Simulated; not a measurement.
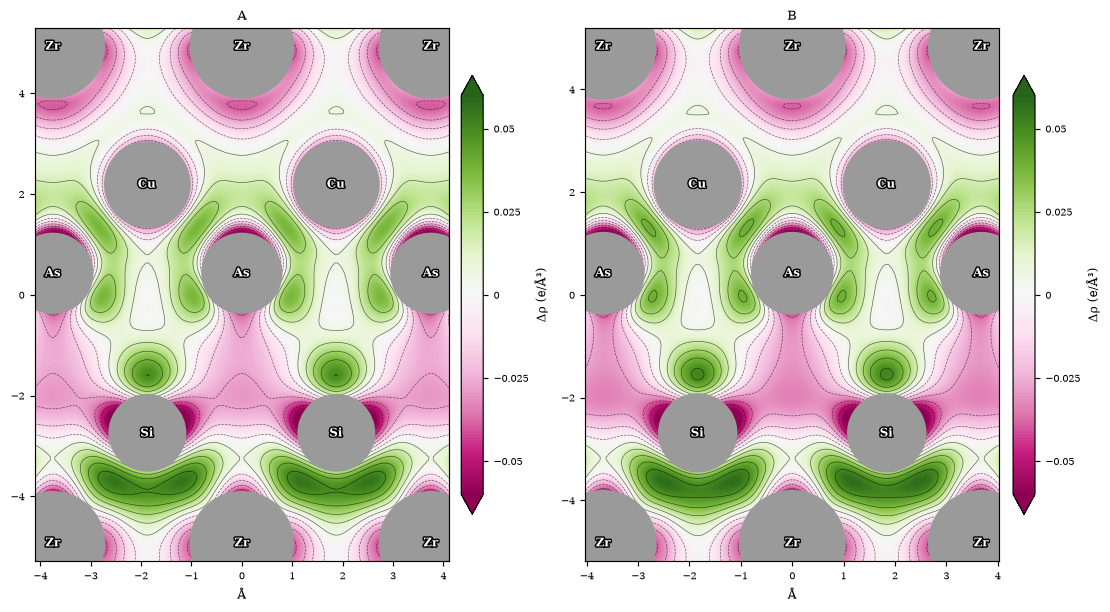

ZrCuSiAs: deformation density on the (100) plane of the conventional cell at two volumes, with the same fractional coordinates and one colour scale. Grey discs cover the cores. Panel A has 106 % of the volume of panel B.

Space group P4/nmm. The cell comes from a database of computed structures, not from a measurement.

Method: DFT PBE, scalar-relativistic, plane waves, PAW.

> How do bonds, bonding charge and pressure respond to this change of volume?

From B to A, As–Cu goes from 2.52 to 2.57 Å, and Δρ at its midpoint from +0.040 to +0.038 e/Å³. The pressure is −0.4 GPa in B and −6.9 GPa in A. Bader charges in B: Zr +1.48, Si −0.57, Cu +0.07 and As −0.97 e; in A: Zr +1.50, Si −0.58, Cu +0.08 and As −1.00 e. The rearranged charge is 0.20 e an atom in B and 0.20 e in A.

Timing: of two timed runs behind this (inputs of 8 atoms), the shorter needed 81 s of wall time and the longer 83 s, on 2 threads of Arm Neoverse N1. The hosts were shared with other jobs. The program was a development build.
